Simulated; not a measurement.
## EuMn2P2: density-of-states calculation (part 2 of 3)

The same run, continued: EuMn2P2 (disordered cell, 15 atoms in the cell); DFT PBE, scalar-relativistic, plane waves, PAW, spin-polarised; cutoff 420 eV, 2×2×2 k-mesh, Gaussian smearing of 0.05 eV, collinear spins. The structure derives from an entry of the Crystallography Open Database. It belongs to a series of runs on one base structure; here: the glass on a finer mesh.

Geometry of the input (Å; fractional positions):
```
6.4144  0.0000  0.0000
0.0000  6.4144  0.0000
0.0000  0.0000  6.4144
Eu 0.8717  0.6599  0.8776
Eu 0.1971  0.7361  0.3865
Eu 0.7246  0.6194  0.3631
Mn 0.7095  0.3213  0.6395
Mn 0.2137  0.1056  0.9256
Mn 0.8427  0.1020  0.2154
Mn 0.4719  -0.0049  0.6560
Mn 0.0555  0.2665  0.5249
Mn 0.4371  0.3980  1.0122
P  0.4138  0.7962  0.9725
P  0.8786  0.1835  0.8834
P  0.1025  0.3503  0.1780
P  0.3673  0.3538  0.6624
P  0.4816  0.0588  0.2128
P  0.8276  0.9910  0.5629
```

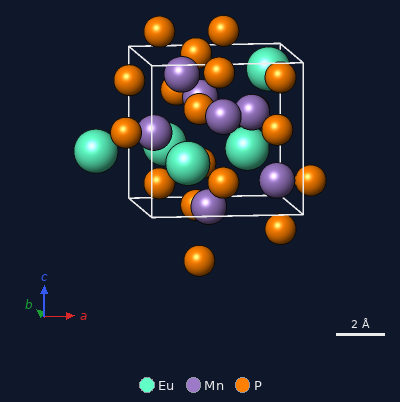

The input geometry (spheres-only view of the cell of the calculation, seen at an oblique angle; bonded neighbours outside the cell are drawn too). An atom can appear more than once, as a periodic image.

**What the program printed, continued**
```
SCF iter  43: F=—  HF=-54230.176559 eV  |F-HF|=—  |Δ(HF+E_count)|=   1.28e-4  Δρ=4.95e-5 (↑4.95e-5 ↓1.62e-5)  dr2=1.10e-5  dr2_m=1.24e-6  M=30.313 μB ∫|m|=34.087 μB  ethr=1.05e-8  ⟨swp⟩=5.5  Hψ=15070  notcnv=0
SCF iter  44: F=—  HF=-54230.176559 eV  |F-HF|=—  |Δ(HF+E_count)|=   5.38e-7  Δρ=8.52e-6 (↑8.52e-6 ↓7.20e-6)  dr2=7.32e-7  dr2_m=2.52e-8  M=30.313 μB ∫|m|=34.087 μB  ethr=6.44e-9  ⟨swp⟩=2.0  Hψ=9380  notcnv=0
SCF iter  45: F=—  HF=-54230.176559 eV  |F-HF|=—  |Δ(HF+E_count)|=   3.56e-8  Δρ=2.01e-6 (↑1.88e-6 ↓2.01e-6)  dr2=4.63e-8  dr2_m=1.69e-9  M=30.314 μB ∫|m|=34.088 μB  ethr=5.85e-11  ⟨swp⟩=7.6  Hψ=14593  notcnv=0
SCF iter  46: F=-54230.176559 eV  HF=-54230.176559 eV  |F-HF|=9.68e-9  |Δ(HF+E_count)|=  3.49e-10  Δρ=9.93e-7 (↑9.93e-7 ↓8.11e-7)  dr2=9.96e-9  dr2_m=4.91e-10  M=30.314 μB ∫|m|=34.088 μB  ethr=2.71e-11  ⟨swp⟩=6.0  Hψ=12576  notcnv=0
SCF iter  47: F=-54230.176559 eV  HF=-54230.176559 eV  |F-HF|=9.68e-9  |Δ(HF+E_count)|=    0.00e0  Δρ=9.93e-7 (↑9.93e-7 ↓8.11e-7)  dr2=9.96e-9  dr2_m=4.91e-10  M=30.314 μB ∫|m|=34.088 μB  ethr=5.83e-12  ⟨swp⟩=6.0  Hψ=12564  notcnv=0
SCF 1 converged in 47 iterations: F = -54230.176559 eV  dr2 = 9.96e-9
  greatest PAW one-centre occupation: 1.001 electrons in one spin orbital (limit 2), on the Mn atom at site 6 (counted from 0), in its partial waves of l = 1
```

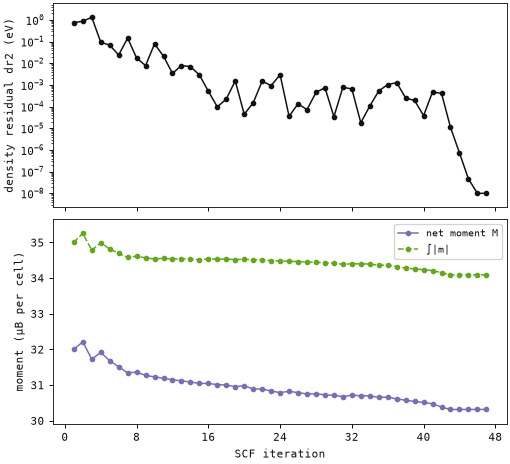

Convergence of the self-consistent field: density residual dr2 and magnetic moment against the SCF iteration. The residual falls unevenly and jumps up by a factor of two or more 14 times on the way down. The net moment goes from 32.0 to 30.3 μB per cell.

```
SCF converged after 47 iterations
Stability not told: the SCF's own minimisation came to no verdict on its close; the lowest value that the minimisation read is 1.0e-1 (residual 1.4e-1): no lower mode is shown, and none is ruled out
Magnetization: 30.3141 μB (100.6571 up, 70.3429 down)
Absolute magnetization: 34.0904 μB (∫|ρ↑−ρ↓|, with the PAW one-centre terms)
Spin contamination: 1.3390 ħ² per cell (⟨S²⟩ above its minimum at these occupations)
Per-site moments (μB) at R_I (Å): [(6.630975166015701, 1.1763457359221263), (6.661691460333753, 1.186859071322851), (6.567231620933589, 1.0765436273203002), (-1.1742303776800964, 0.8656348126457369), (1.4891146644412068, 0.9171376665039204), (1.8163891923725866, 0.9095394372701617), (2.804947383974905, 0.9728942278526622), (1.2595372104432827, 0.9308528399815497), (2.7191627138467513, 0.9509103828980746), (-0.052509190076730224, 0.9587369855343916), (-0.014523936399540192, 0.8656348126457369), (-0.06852122262356095, 0.952325713792044), (-0.04500675231624642, 0.9116357790492954), (-0.037525624982972794, 0.9587369855343916), (-0.04634203404009805, 0.9499600511242479)]
Free energy (F): -54230.176559 eV
Harris-Foulkes:  -54230.176559 eV  (|F-HF|=9.68e-9)
Internal energy: -54230.160765 eV  (E = F + TS)
E sigma→0 (E₀):  -54230.168662 eV
Entropy (-TS):   -0.015794 eV (-1.053 meV/atom)
Fermi energy:    12.819387 eV
--- Per-component energies (eV) ---
  E_band       = -1369.470991
  E_kinetic    = 3351.367383
  E_local      = -20701.642331  (includes V_loc(G=0)·N_el)
  E_nonlocal   = 3044.851451
  E_hartree    = 8649.083028
  E_xc         = -1600.296121
  E_vxc        = -1869.741647  (∫ρ·V_xc dr)
  E_paw        = -30370.060140  (= ΣΔE_a)
  E_vpaw       = -2492.473152  (= ΣTr[D̂ρ^β])
  E_aug_tail   = -0.000038  (compensation charges beyond the density's cutoff)
  E_ewald      = -16603.463996
  E_smearing   = -0.015794  (= −TS)
  E_closure    = -0.000000  (closes the sum)
  Σ components = -54230.176559   (vs F -54230.176559, Δ=0.00e0)
--- Forces (eV/Å), atoms counted from 1 ---
  atom   1  Eu     0.66872268     0.70112569     0.37938177
  atom   2  Eu     0.11699288     0.52812027    -0.18195863
  atom   3  Eu    -0.86166554    -0.33338318    -0.76234078
  atom   4  Mn    -0.38625038    -0.37064244    -0.50979825
  atom   5  Mn     0.06687019    -0.17990451     0.02444918
  atom   6  Mn    -0.17982316     0.43614466     0.36752365
  atom   7  Mn     0.18950813     0.24240287     0.19770936
  atom   8  Mn     0.26032841    -0.39307293     0.56112845
  atom   9  Mn     0.08932264     0.23589944     0.01077531
  atom  10  P      0.01736054    -0.34360154    -0.56351843
  atom  11  P     -0.00921606    -0.22683530     0.54746090
  atom  12  P     -0.01224001     0.31527632     0.68943034
  atom  13  P     -0.56067173    -0.15761840     0.11644225
  atom  14  P      0.32082287    -0.05209770     0.04565924
  atom  15  P      0.27994567    -0.40181969    -0.92235044
  max |Σ_I F_I| component: 7.13e-6 eV/Å
--- Stress (GPa, compression-positive) ---
        1.020244       3.805887       2.360278
        3.805888      -2.503155       2.819974
        2.360277       2.819975      -0.126810
  P = ⅓ Tr σ = -0.5366 GPa (-5.366 kbar)
--- Band table (eV; the first three rows and the last of 16) ---
  k-point 0 ↑: bands = ["-67.8005", "-67.7903", "-67.1027", "-66.9447", "-66.9104", "-65.3584", "-36.7654", "-36.6797", "-36.5692", "-36.5409", "-36.4589", "-36.3777", "-35.9681", "-35.8497", "-35.8388", "-35.8215", "-35.7584", "-35.7294", "-35.7092", "-35.5961", "-35.5699", "-34.3204", "-34.2076", "-34.0537", "-28.5150", "-28.4152", "-28.3821", "-7.9065", "-7.7665", "-7.3379", "-7.2124", "-7.1687", "-7.1446", "-7.1176", "-6.8649", "-6.8071", "-0.3325", "0.8965", "1.8068", "2.1153",
      "3.0434", "3.7314", "6.5114", "7.1748", "7.5138", "7.7963", "7.9557", "8.2216", "8.5068", "8.6825", "8.7607", "8.8259", "8.9674", "9.1471", "9.3573", "9.5914", "9.8305", "9.9886", "10.2156", "10.2751", "10.3735", "10.4658", "10.5291", "10.6110", "10.7827", "10.9832", "11.0266", "11.1171", "11.1889", "11.2203", "11.2907", "11.4211", "11.5283", "11.6406", "11.6575", "11.8845", "11.9337", "12.0830", "12.1217", "12.2004",
      "12.2488", "12.2641", "12.2739", "12.3056", "12.3306", "12.3482", "12.3647", "12.3879", "12.3997", "12.4141", "12.4312", "12.4426", "12.4524", "12.4644", "12.4996", "12.5040", "12.5051", "12.5545", "12.6124", "12.6488", "12.6606", "12.8894", "13.0427", "13.2991", "13.3136", "13.6844", "13.8253", "14.1061", "14.2832", "14.4967", "14.6806", "14.8909", "15.1617", "15.6107", "15.7370", "15.8454", "16.0293", "16.3271", "16.5537", "16.8005",
      "16.8556", "17.1579", "17.3216", "17.3972", "17.4937", "17.7056", "18.0036", "18.2327", "18.3391", "19.1969", "19.4393", "19.4766", "19.7315", "19.8885", "20.1527", "20.3703", "20.7320", "20.9036", "20.9581", "21.1361", "21.4155", "21.7316", "21.9399", "22.0296", "22.2829", "22.3964", "22.6738", "22.7812", "23.0852", "23.2366", "23.2869", "23.6256", "23.9192", "24.0445", "24.1109", "24.3676", "24.6640", "24.8333", "25.1126", "25.3845",
      "25.6696", "26.0147", "26.2647", "26.5379", "26.7953", "26.9584", "27.1907", "27.6075", "27.8412", "28.1197", "28.4404", "28.4830", "28.7038", "28.8787", "29.1149", "29.1597", "29.4337", "29.5046", "30.0750", "30.2668", "30.3415", "30.7614", "30.9825", "31.0024", "31.4304", "31.6249", "31.8439", "31.9473", "32.0145", "32.2006", "32.5220"]
  k-point 1 ↑: bands = ["-67.8005", "-67.7903", "-67.1027", "-66.9447", "-66.9104", "-65.3584", "-36.7654", "-36.6797", "-36.5692", "-36.5409", "-36.4589", "-36.3777", "-35.9682", "-35.8488", "-35.8376", "-35.8240", "-35.7584", "-35.7289", "-35.7092", "-35.5962", "-35.5699", "-34.3204", "-34.2076", "-34.0537", "-28.5032", "-28.4202", "-28.3894", "-7.9383", "-7.4809", "-7.3106", "-7.2636", "-7.2260", "-7.1740", "-7.1339", "-7.0255", "-6.8013", "0.0571", "0.6042", "1.5372", "2.0847",
      "3.0381", "3.7280", "6.8504", "7.1015", "7.3811", "7.5997", "7.9792", "8.2082", "8.5532", "8.7209", "8.7748", "8.8746", "9.0740", "9.2928", "9.4712", "9.5600", "9.7581", "10.0030", "10.1997", "10.2413", "10.4602", "10.5721", "10.7258", "10.7999", "10.8739", "11.0221", "11.0689", "11.1762", "11.2470", "11.2706", "11.3696", "11.5191", "11.5846", "11.6816", "11.7246", "11.9247", "12.0101", "12.0742", "12.1251", "12.1732",
      "12.2304", "12.2463", "12.2701", "12.3106", "12.3156", "12.3391", "12.3571", "12.3764", "12.3857", "12.4126", "12.4200", "12.4476", "12.4621", "12.4740", "12.4982", "12.5053", "12.5199", "12.5548", "12.6160", "12.6750", "12.7060", "12.9900", "13.1108", "13.3400", "13.4438", "13.5558", "13.5824", "13.7742", "14.0573", "14.2967", "14.5341", "14.7578", "14.9447", "15.3396", "15.3680", "15.6438", "15.8023", "16.0529", "16.2693", "16.4838",
      "16.9419", "17.0438", "17.1132", "17.4038", "17.7100", "18.0914", "18.2284", "18.4622", "18.8258", "18.8693", "19.2297", "19.4904", "19.5407", "19.8237", "20.1775", "20.3166", "20.6568", "20.8224", "20.8850", "20.9142", "21.2245", "21.3232", "21.7456", "22.2322", "22.4338", "22.7127", "22.8490", "23.1826", "23.3941", "23.5518", "23.8508", "24.0344", "24.2227", "24.3842", "24.5007", "24.7507", "25.1393", "25.1900", "25.4221", "25.7185",
      "25.7346", "25.9347", "26.3917", "26.6167", "26.7328", "26.8138", "27.0935", "27.5836", "27.6792", "27.8774", "28.0196", "28.4752", "28.4856", "28.8250", "28.9717", "29.1024", "29.1647", "29.3183", "29.8640", "29.9135", "30.2311", "30.5625", "30.7065", "30.9540", "31.1523", "31.1941", "31.6012", "31.8620", "32.0516", "32.1734", "32.2471"]
  k-point 2 ↑: bands = ["-67.8005", "-67.7903", "-67.1027", "-66.9447", "-66.9104", "-65.3584", "-36.7654", "-36.6797", "-36.5692", "-36.5409", "-36.4589", "-36.3777", "-35.9681", "-35.8497", "-35.8388", "-35.8215", "-35.7584", "-35.7294", "-35.7092", "-35.5961", "-35.5699", "-34.3204", "-34.2076", "-34.0537", "-28.5149", "-28.4152", "-28.3821", "-7.9058", "-7.7649", "-7.3489", "-7.2137", "-7.1689", "-7.1488", "-7.1190", "-6.8650", "-6.8074", "-0.0936", "0.9256", "1.5338", "2.0808",
      "3.1117", "3.7492", "6.4788", "7.1563", "7.3492", "7.5798", "7.8855", "8.0665", "8.4157", "8.5083", "8.6089", "8.9164", "9.0516", "9.1587", "9.5488", "9.6522", "9.8859", "10.1826", "10.3032", "10.3490", "10.4447", "10.5203", "10.5930", "10.7117", "10.8184", "10.9748", "11.0079", "11.1511", "11.1931", "11.2575", "11.3511", "11.4079", "11.5211", "11.6754", "11.8825", "11.9891", "12.0344", "12.0925", "12.1462", "12.2218",
      "12.2341", "12.2478", "12.2916", "12.3036", "12.3186", "12.3400", "12.3607", "12.3849", "12.4015", "12.4049", "12.4378", "12.4441", "12.4576", "12.4678", "12.4748", "12.4962", "12.5651", "12.5741", "12.6176", "12.6608", "12.7121", "12.8803", "12.9403", "13.3039", "13.4550", "13.5339", "13.5951", "14.0267", "14.0593", "14.4037", "14.6697", "15.0857", "15.1221", "15.3370", "15.5950", "15.9417", "16.2966", "16.3167", "16.5496", "16.6853",
      "16.9772", "17.0163", "17.2785", "17.3521", "17.6655", "17.7819", "17.9950", "18.5470", "18.8293", "18.9463", "19.0615", "19.1916", "19.3820", "19.7959", "20.0622", "20.1954", "20.6640", "20.7926", "20.9812", "21.2835", "21.2889", "21.4799", "21.5566", "21.7948", "22.0811", "22.4467", "22.7835", "22.8961", "23.2600", "23.3907", "23.6378", "23.7463", "24.0674", "24.3851", "24.7797", "24.8480", "24.9055", "25.1768", "25.4447", "25.5826",
      "25.8659", "26.1219", "26.3163", "26.5101", "26.6988", "27.0260", "27.2007", "27.2949", "27.5323", "27.8966", "28.0987", "28.2574", "28.5399", "28.9092", "28.9915", "29.2100", "29.4370", "29.6656", "29.8703", "30.1620", "30.3595", "30.5160", "30.7294", "30.7677", "30.8687", "31.1520", "31.5133", "31.6051", "31.8172", "32.2022", "32.2901"]
  k-point 7 ↓: bands = ["-66.7509", "-65.4632", "-65.2107", "-64.9908", "-64.6882", "-64.6448", "-35.7119", "-35.5752", "-35.4197", "-34.4821", "-34.2765", "-34.2488", "-34.0381", "-34.0297", "-33.9963", "-33.8610", "-33.8422", "-33.5833", "-33.5804", "-33.5428", "-33.4830", "-33.4813", "-33.4403", "-33.3720", "-25.4623", "-25.4015", "-25.3783", "-5.5392", "-5.2594", "-5.1763", "-5.0265", "-5.0061", "-4.9567", "-4.8692", "-4.7815", "-4.7621", "0.3920", "0.8381", "1.4182", "1.9676",
      "2.7843", "3.8347", "6.7584", "7.0389", "7.4864", "8.1400", "8.3315", "8.5436", "8.9579", "9.0412", "9.0795", "9.3145", "9.5222", "9.6414", "9.9475", "10.4171", "10.5058", "10.8658", "10.8814", "11.2112", "11.2637", "11.5148", "11.6173", "11.9143", "12.0124", "12.0796", "12.1967", "12.5160", "12.6371", "12.6912", "12.8112", "12.8815", "13.2647", "13.3886", "13.4558", "13.5305", "13.7671", "13.8361", "13.8975", "14.0262",
      "14.0915", "14.2158", "14.2989", "14.4515", "14.5620", "14.6412", "14.7536", "15.0239", "15.2070", "15.3333", "15.3539", "15.7284", "15.7854", "15.9579", "16.2718", "16.3295", "16.4998", "16.6090", "16.6213", "16.6401", "16.7229", "16.7323", "16.8846", "16.8957", "16.9403", "17.0447", "17.0684", "17.0711", "17.1117", "17.1190", "17.1586", "17.1749", "17.1877", "17.2045", "17.2368", "17.2419", "17.2649", "17.3801", "17.7079", "17.8042",
      "17.8487", "17.9232", "18.1193", "18.2212", "18.4554", "18.6281", "18.8938", "19.1848", "19.2252", "19.5669", "19.7206", "19.8609", "20.0373", "20.1526", "20.5182", "20.7140", "20.8243", "21.0366", "21.5660", "21.6842", "22.0270", "22.1291", "22.3932", "22.5594", "23.0224", "23.1329", "23.3481", "23.5033", "23.8262", "24.0880", "24.4682", "24.5408", "24.7592", "25.1307", "25.3529", "25.6097", "25.6896", "25.8613", "26.0213", "26.5262",
      "26.6493", "26.9019", "27.0609", "27.3832", "27.6976", "27.8547", "28.0288", "28.2117", "28.4045", "28.5253", "28.8242", "29.1436", "29.4121", "29.5807", "29.7197", "29.7625", "30.2087", "30.3873", "30.5578", "30.6352", "30.8153", "31.1661", "31.3387", "31.5254", "31.6561", "31.6865", "31.8669", "32.0496", "32.2851", "32.3378", "32.5841"]
```

Timing: the PBE single point behind this (15 atoms in its input) needed 2.1 min of wall time on 8 threads of Arm Neoverse V2, with a peak memory of 3.2 GiB. Command: `dft run input.yaml --threads 8 --pin off --max-ram 14336MiB --backend cpu --events-out ev --progress --plain --runs-dir out`. The host was shared, and the program was a development build.
